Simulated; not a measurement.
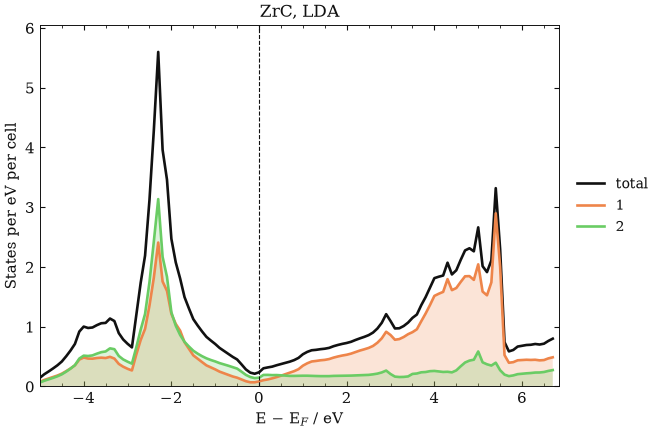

Density of states. Energies are counted from the Fermi level. The partial curves are projected on Löwdin-orthogonalised atomic shells.

The material is rocksalt ZrC, space group Fm-3m, 2 atoms in the primitive cell; cubic a = 4.730 Å.

Method: LDA, built-in PAW, no spin polarisation, no spin-orbit coupling, 10×10×10 k mesh in the self-consistent step, 420 eV cutoff, cold smearing of 0.15 eV.

The numbered curves are projections. Which is which? The candidates: C, Zr.

Answer. 1 is Zr; 2 is C.

What is the density of states at the Fermi level?

Answer. It is a metal. The density of states at the Fermi level is about 0.26 per eV and cell (mean within 0.25 eV), or 0.13 per atom.

The density of states comes from the program's own step for it, whose mesh and broadening can differ from those of the self-consistent step. The PAW data sets were made with another functional. The cell is at −12 GPa in this functional.

Timing: the run behind this (2 atoms in its input) took 1.8 s (wall time) on 2 threads of Arm Neoverse V2. The host was shared, and the program was a development build.
